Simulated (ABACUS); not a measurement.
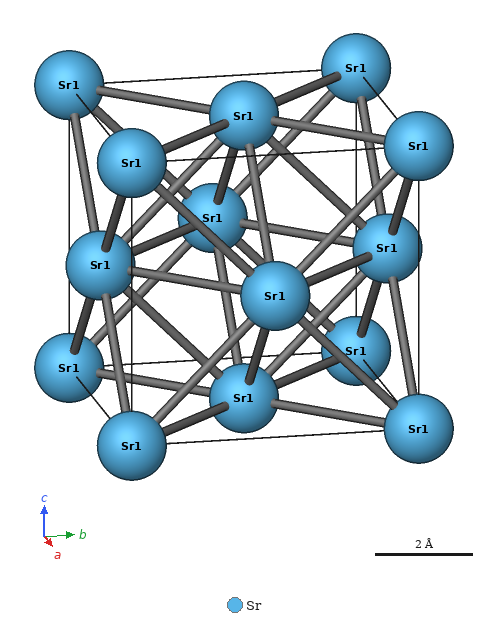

Fig. 1: The structure as given in the input (ball-and-stick view of the cell 4 times as large as that of the calculation, set on its symmetry axes, seen slightly off an axis; atoms are numbered from 1 in the order of the input).

**Run report: Sr, band-structure run**

System: Sr (Fm-3m, 1 atom in the cell).
Method: Kohn-Sham DFT of a periodic cell, SOGGA, PseudoDojo NC SR 0.4 PBEsol stringent, no spin polarisation (ABACUS 3.10.1).

The structure derives from an entry of the Crystallography Open Database. It belongs to a series of runs on one base structure; here: bands on the converged density.

What the program printed:
```
ABACUS v3.10.1

               Atomic-orbital Based Ab-initio Computation at UStc

 ------------------------------------------------------------------------------------

 READING GENERAL INFORMATION
                           global_out_dir = OUT.Sr/
                           global_in_card = INPUT
                               pseudo_dir = ./
                              orbital_dir =
                                    DSIZE = 4
                                    GSIZE = 1

 READING UNITCELL INFORMATION
                                    ntype = 1
                  lattice constant (Bohr) = 1.88973
              lattice constant (Angstrom) = 1

 READING ATOM TYPE 1
                               atom label = Sr
                      L=0, number of zeta = 1
                      L=1, number of zeta = 1
                      L=2, number of zeta = 1
             number of atom for this type = 1

                        TOTAL ATOM NUMBER = 1
DIRECT COORDINATES
    atom                   x                   y                   z     mag                  vx                  vy                  vz
taud_Sr1            0.0000000000        0.0000000000        0.0000000000  0.0000        0.0000000000        0.0000000000        0.0000000000

                          Volume (Bohr^3) = 380.062
                             Volume (A^3) = 56.3193

 Lattice vectors: (Cartesian coordinate: in unit of a_0)
                   +0            +3.04235            +3.04235
             +3.04235                  +0            +3.04235
             +3.04235            +3.04235                  +0
 Reciprocal vectors: (Cartesian coordinate: in unit of 2 pi/a_0)
            -0.164347           +0.164347           +0.164347
            +0.164347           -0.164347           +0.164347
            +0.164347           +0.164347           -0.164347
 The esolver type has been set to : ksdft_pw

                PAO radial cut off (Bohr) = 10

 Read in pseudopotential file is Sr.upf
                     pseudopotential type = NC
          exchange-correlation functional = PBESOL
                 nonlocal core correction = 1
                        valence electrons = 10
                                     lmax = 2
                           number of zeta = 3
                     number of projectors = 6
                           L of projector = 0
                           L of projector = 0
                           L of projector = 1
                           L of projector = 1
                           L of projector = 2
                           L of projector = 2
 XC functional updated to : GGA_X_SOGGA+GGA_C_PBE
          exchange-correlation functional = GGA_X_SOGGA+GGA_C_PBE
     initial pseudo atomic orbital number = 5

 SETUP THE ELECTRONS NUMBER
            electron number of element Sr = 10
      total electron number of element Sr = 10
            AUTOSET number of electrons:  = 10
                           occupied bands = 5
                                   NBANDS = 15
                                   NLOCAL = 9

%%%%%%%%%%%%%%%%%%%%%%%%%%%%%%%%%%%%%%%%%%%%%%%%%%%%%%%%%%%%%%%%%%%%%%%%%%%%%%%%%%%%%%%%%%%%%%%%%%%%%%%%%%
 Warning: the number of valence electrons in pseudopotential > 2 for Sr: [Kr] 5s2
 Pseudopotentials with additional electrons can yield (more) accurate outcomes, but may be less efficient.
 If you're confident that your chosen pseudopotential is appropriate, you can safely ignore this warning.
%%%%%%%%%%%%%%%%%%%%%%%%%%%%%%%%%%%%%%%%%%%%%%%%%%%%%%%%%%%%%%%%%%%%%%%%%%%%%%%%%%%%%%%%%%%%%%%%%%%%%%%%%%

 SETUP THE PLANE WAVE BASIS
 energy cutoff for charge/potential (unit:Ry) = 260
            fft grid for charge/potential = [ 45, 45, 45 ]
                        fft grid division = [ 1, 1, 1 ]
        big fft grid for charge/potential = [ 45, 45, 45 ]
                                     nbxx = 91125
                                     nrxx = 91125

 SETUP PLANE WAVES FOR CHARGE/POTENTIAL
                    number of plane waves = 26813
                         number of sticks = 1177

 PARALLEL PW FOR CHARGE/POTENTIAL
     PROC   COLUMNS(POT)             PW
        1           1177          26813
 --------------- sum -------------------
        1           1177          26813
                            number of |g| = 293
                                  max |g| = 23.4445
                                  min |g| = 0

----------- Double Check Mixing Parameters Begin ------------
mixing_type: broyden
mixing_beta: 0.7
mixing_gg0: 1
mixing_gg0_min: 0.1
mixing_ndim: 8
----------- Double Check Mixing Parameters End ------------

 SETUP K-POINTS
                                    nspin = 1
                                   nkstot = 102
K-POINTS DIRECT COORDINATES
 KPOINTS    DIRECT_X    DIRECT_Y    DIRECT_Z  WEIGHT
       1  0.00000000  0.00000000  0.00000000  1.0000
       2  0.05000000  0.00000000  0.05000000  1.0000
       3  0.10000000  0.00000000  0.10000000  1.0000
       4  0.15000000  0.00000000  0.15000000  1.0000
       5  0.20000000  0.00000000  0.20000000  1.0000
       6  0.25000000  0.00000000  0.25000000  1.0000
       7  0.30000000  0.00000000  0.30000000  1.0000
       8  0.35000000  0.00000000  0.35000000  1.0000
       9  0.40000000  0.00000000  0.40000000  1.0000
      10  0.45000000  0.00000000  0.45000000  1.0000
      11  0.50000000  0.00000000  0.50000000  1.0000
      12  0.50000000  0.02500000  0.52500000  1.0000
      13  0.50000000  0.05000000  0.55000000  1.0000
      14  0.50000000  0.07500000  0.57500000  1.0000
      15  0.50000000  0.10000000  0.60000000  1.0000
      16  0.50000000  0.12500000  0.62500000  1.0000
      17  0.50000000  0.15000000  0.65000000  1.0000
      18  0.50000000  0.17500000  0.67500000  1.0000
      19  0.50000000  0.20000000  0.70000000  1.0000
      20  0.50000000  0.22500000  0.72500000  1.0000
      21  0.50000000  0.25000000  0.75000000  1.0000
      22  0.48750000  0.26250000  0.75000000  1.0000
      23  0.47500000  0.27500000  0.75000000  1.0000
      24  0.46250000  0.28750000  0.75000000  1.0000
      25  0.45000000  0.30000000  0.75000000  1.0000
      26  0.43750000  0.31250000  0.75000000  1.0000
      27  0.42500000  0.32500000  0.75000000  1.0000
      28  0.41250000  0.33750000  0.75000000  1.0000
      29  0.40000000  0.35000000  0.75000000  1.0000
      30  0.38750000  0.36250000  0.75000000  1.0000
[... 72 further k points ...]

           k-point number in this process = 26
       minimum distributed K point number = 25

[... K-POINTS CARTESIAN COORDINATES: 26 rows ...]

[... K-POINTS DIRECT COORDINATES: 26 rows ...]

 SETUP PLANE WAVES FOR WAVE FUNCTIONS
     energy cutoff for wavefunc (unit:Ry) = 65
              fft grid for wave functions = [ 45, 45, 45 ]
                    number of plane waves = 4279
                         number of sticks = 349

 PARALLEL PW FOR WAVE FUNCTIONS
     PROC   COLUMNS(POT)             PW
        1            349           4279
 --------------- sum -------------------
        1            349           4279

 SETUP NONLOCAL PSEUDOPOTENTIALS IN PLANE WAVE BASIS
 Sr non-local projectors:
 projector 1 L=0
 projector 2 L=0
 projector 3 L=1
 projector 4 L=1
 projector 5 L=2
 projector 6 L=2
      TOTAL NUMBER OF NONLOCAL PROJECTORS = 18

 Init Non-Local PseudoPotential table :
 Init Non-Local-Pseudopotential done.

                                     npwx = 3395

 Make real space PAO into reciprocal space.
       max mesh points in Pseudopotential = 1001
     dq(describe PAO in reciprocal space) = 0.01
                                    max q = 972

 number of pseudo atomic orbitals for Sr is 3
WARNING: norm of atomic wavefunction # 3 of atomic type Sr is 0.998057, renormalized

 -------------------------------------------
 NONSELF-CONSISTENT
 -------------------------------------------
                                 init_chg = file
 try to read charge from file
 Read in the charge density: OUT.Sr//Sr-CHARGE-DENSITY.restart

 PW ALGORITHM --------------- ION=   1  ELEC=   1--------------------------------
 k(1/102) Iter steps (avg)=12 threshold=1e-07
 k(2/102) Iter steps (avg)=13 threshold=1e-07
 k(3/102) Iter steps (avg)=14 threshold=1e-07
 k(4/102) Iter steps (avg)=14 threshold=1e-07
 k(5/102) Iter steps (avg)=12 threshold=1e-07
 k(6/102) Iter steps (avg)=13 threshold=1e-07
 k(7/102) Iter steps (avg)=14 threshold=1e-07
 k(8/102) Iter steps (avg)=15 threshold=1e-07
 k(9/102) Iter steps (avg)=14 threshold=1e-07
 k(10/102) Iter steps (avg)=18 threshold=1e-07
 k(11/102) Iter steps (avg)=17 threshold=1e-07
 k(12/102) Iter steps (avg)=18 threshold=1e-07
 k(13/102) Iter steps (avg)=18 threshold=1e-07
 k(14/102) Iter steps (avg)=19 threshold=1e-07
 k(15/102) Iter steps (avg)=20 threshold=1e-07
 k(16/102) Iter steps (avg)=22 threshold=1e-07
 k(17/102) Iter steps (avg)=22 threshold=1e-07
 k(18/102) Iter steps (avg)=22 threshold=1e-07
 k(19/102) Iter steps (avg)=21 threshold=1e-07
 k(20/102) Iter steps (avg)=24 threshold=1e-07
 k(21/102) Iter steps (avg)=22 threshold=1e-07
 k(22/102) Iter steps (avg)=25 threshold=1e-07
 k(23/102) Iter steps (avg)=24 threshold=1e-07
 k(24/102) Iter steps (avg)=24 threshold=1e-07
 k(25/102) Iter steps (avg)=25 threshold=1e-07
 k(26/102) Iter steps (avg)=24 threshold=1e-07
[... levels at 26 k points of this process ...]

 Density error is 0.00000000000
                          Error Threshold = 1.00000000000e-07
----------------------------------------------------------
     Energy           Rydberg                 eV
----------------------------------------------------------
 E_KohnSham     -68.2355754294       -928.3926321482
 E_KS(sigma->0) -68.2342140538       -928.3741096832
 E_Harris       -68.2355754294       -928.3926321482
 E_band         -10.0622099864       -136.9033902874
 E_one_elec     -26.0045787034       -353.8104444555
 E_Hartree      14.0148838871        190.6822776734
 E_xc           -16.3693017162       -222.7157756215
 E_Ewald        -39.8738561458       -542.5116448146
 E_entropy(-TS) -0.0027227512        -0.0370449299
 E_descf        0.0000000000         0.0000000000
 E_exx          0.0000000000         0.0000000000
 E_Fermi        0.3611625823         4.9138690238
----------------------------------------------------------

 charge density convergence is achieved
 final etot is -928.39263215 eV
 EFERMI = 4.9138690238 eV

 STATE ENERGY(eV) AND OCCUPATIONS    NSPIN == 1
 1/26 kpoint (Cartesian) = 0.0000 0.0000 0.0000 (3383 pws)
       1       -31.6257      0.0196078
       2       -13.5222      0.0196078
       3       -13.5222      0.0196078
       4       -13.5222      0.0196078
       5        1.26820      0.0196078
       6        7.27389    6.21610e-23
       7        7.27389    6.21610e-23
       8        7.27389    6.21610e-23
       9        8.73775    1.19846e-35
      10        8.73775    1.19846e-35
      11        11.8080    2.57607e-62
      12        13.8239    7.95539e-80
      13        13.8239    7.95539e-80
      14        13.8239    7.95537e-80
      15        15.5853        0.00000

 2/26 kpoint (Cartesian) = 0.0000 0.016435 0.0000 (3395 pws)
       1       -31.6253      0.0196078
       2       -13.5267      0.0196078
       3       -13.5238      0.0196078
       4       -13.5238      0.0196078
       5        1.32089      0.0196078
       6        7.18905    3.39175e-22
       7        7.29842    3.80616e-23
       8        7.29842    3.80615e-23
       9        8.63938    8.57067e-35
      10        8.75865    7.89052e-36
      11        11.9540    1.38911e-63
      12        13.6482    2.67546e-78
      13        13.8516    4.57372e-80
      14        13.8516    4.57371e-80
      15        15.9857        0.00000

 3/26 kpoint (Cartesian) = 0.0000 0.032869 0.0000 (3395 pws)
       1       -31.6242      0.0196078
       2       -13.5396      0.0196078
       3       -13.5286      0.0196078
       4       -13.5286      0.0196078
       5        1.47713      0.0196078
       6        6.96598    2.93775e-20
       7        7.37279    8.60074e-24
       8        7.37279    8.60073e-24
       9        8.36262    2.17234e-32
      10        8.82029    2.29967e-36
      11        12.3584    4.26193e-67
      12        13.4053    3.43940e-76
      13        13.9101    1.42018e-80
      14        13.9101    1.42017e-80
      15        16.8057        0.00000

 4/26 kpoint (Cartesian) = 0.0000 0.049304 0.0000 (3371 pws)
       1       -31.6223      0.0196078
       2       -13.5595      0.0196078
       3       -13.5360      0.0196078
       4       -13.5360      0.0196078
       5        1.73123      0.0196078
       6        6.66845    1.12810e-17
       7        7.49911    6.87607e-25
       8        7.49911    6.87605e-25
       9        7.95908    6.95165e-29
      10        8.91936    3.17106e-37
      11        12.9507    3.05881e-72
      12        13.3077    2.42167e-75
      13        13.9145    1.30011e-80
      14        13.9145    1.30011e-80
      15        16.5404        0.00000

 5/26 kpoint (Cartesian) = 0.0000 0.065739 0.0000 (3351 pws)
       1       -31.6200      0.0196078
       2       -13.5841      0.0196078
       3       -13.5453      0.0196078
       4       -13.5453      0.0196078
       5        2.07329      0.0196078
       6        6.35142    6.39706e-15
       7        7.49617    7.29136e-25
       8        7.68031    1.83403e-26
       9        7.68031    1.83403e-26
      10        9.04993    2.32837e-38
      11        13.3700    6.97174e-76
      12        13.6624    2.01328e-78
      13        13.7263    5.60853e-79
      14        13.7263    5.60852e-79
      15        15.4090        0.00000

 6/26 kpoint (Cartesian) = 0.0000 0.082173 0.0000 (3359 pws)
       1       -31.6174      0.0196078
       2       -13.6109      0.0196078
       3       -13.5556      0.0196078
       4       -13.5556      0.0196078
       5        2.48799      0.0196078
       6        6.05054    2.62690e-12
       7        7.03481    7.41600e-21
       8        7.91951    1.53370e-28
       9        7.91951    1.53370e-28
      10        9.20307    1.08862e-39
      11        13.2806    4.17131e-75
      12        13.2806    4.17131e-75
      13        13.5331    2.66896e-77
      14        14.2935    6.63242e-84
      15        14.4350    3.91800e-85

[... levels at 20 further k points ...]

 --------------------------------------------
 !FINAL_ETOT_IS -928.3926321481526 eV
 --------------------------------------------

 Output bands in file: OUT.Sr/BANDS_1.dat
```

Standard output:
```
ABACUS v3.10.1

               Atomic-orbital Based Ab-initio Computation at UStc

 dft_functional readin is: GGA_X_SOGGA+GGA_C_PBE
 dft_functional in pseudopot file is: PBESOL
 Please make sure this is what you need

%%%%%%%%%%%%%%%%%%%%%%%%%%%%%%%%%%%%%%%%%%%%%%%%%%%%%%%%%%%%%%%%%%%%%%%%%%%%%%%%%%%%%%%%%%%%%%%%%%%%%%%%%
 Warning: the number of valence electrons in pseudopotential > 2 for Sr: [Kr] 5s2
 Pseudopotentials with additional electrons can yield (more) accurate outcomes, but may be less efficient.
 If you're confident that your chosen pseudopotential is appropriate, you can safely ignore this warning.
%%%%%%%%%%%%%%%%%%%%%%%%%%%%%%%%%%%%%%%%%%%%%%%%%%%%%%%%%%%%%%%%%%%%%%%%%%%%%%%%%%%%%%%%%%%%%%%%%%%%%%%%%

 UNIFORM GRID DIM        : 45 * 45 * 45
 UNIFORM GRID DIM(BIG)   : 45 * 45 * 45
func,idGGA_X_SOGGA 150
func,idGGA_C_PBE 130
 ---------------------------------------------------------
 ---------------------------------------------------------
 SPIN    KPOINTS         PROCESSORS  THREADS
 1       102             4           4
 ---------------------------------------------------------
 Use plane wave basis
 ---------------------------------------------------------
 ELEMENT NATOM       XC
 Sr      1
 ---------------------------------------------------------
 Initial plane wave basis and FFT box
 ---------------------------------------------------------
 -------------------------------------------
 NONSELF-CONSISTENT :
 -------------------------------------------
 START CHARGE      : file
 ITER       ETOT/eV          EDIFF/eV         DRHO     TIME/s
 DA1     -9.28392632e+02   0.00000000e+00   0.0000e+00  11.51
```

This output came from the following input.

Input:
```
INPUT_PARAMETERS
suffix              Sr
calculation         nscf
basis_type          pw
pseudo_dir          ./
symmetry            -1
dft_functional      GGA_X_SOGGA+GGA_C_PBE
ecutwfc             65.0
pseudo_rcut         10
nspin               1
nbands              15
ks_solver           dav
smearing_method     fd
smearing_sigma      0.00367493
scf_thr             1e-08
scf_nmax            100
mixing_type         broyden
mixing_beta         0.7
init_chg            file
pw_diag_thr         1e-07
out_band            1
kpar                4
```

File STRU:
```
ATOMIC_SPECIES
Sr 87.6200 Sr.upf

LATTICE_CONSTANT
1.8897261246

LATTICE_VECTORS
0.0000000000 3.0423500000 3.0423500000
3.0423500000 0.0000000000 3.0423500000
3.0423500000 3.0423500000 0.0000000000

ATOMIC_POSITIONS
Direct

Sr
0.0
1
0.0000000000 0.0000000000 0.0000000000 1 1 1
```

File KPT:
```
K_POINTS
12
Line
0.00000000 0.00000000 0.00000000 10 // G
0.50000000 0.00000000 0.50000000 10 // X
0.50000000 0.25000000 0.75000000 10 // W
0.37500000 0.37500000 0.75000000 10 // K
0.00000000 0.00000000 0.00000000 10 // G
0.50000000 0.50000000 0.50000000 10 // L
0.62500000 0.25000000 0.62500000 10 // U
0.50000000 0.25000000 0.75000000 10 // W
0.50000000 0.50000000 0.50000000 10 // L
0.37500000 0.37500000 0.75000000 1 // K
0.62500000 0.25000000 0.62500000 10 // U
0.50000000 0.00000000 0.50000000 1 // X
```

Launched with:
```bash
OMP_NUM_THREADS=1 mpirun -np 4 abacus > log
```

Results in brief:

```tsv
quantity	value
outcome	converged
space group (tolerance 0.01 Å)	Fm-3m (225)
electrons treated	10
Fermi energy of the self-consistent step	4.887 eV
hardware	4 threads of Intel Xeon @ 2.50GHz (Skylake/Cascade Lake), 16 GiB of memory available, shared host
wall time	12 s (CPU time 48 s)
peak memory	0.4 GiB
```
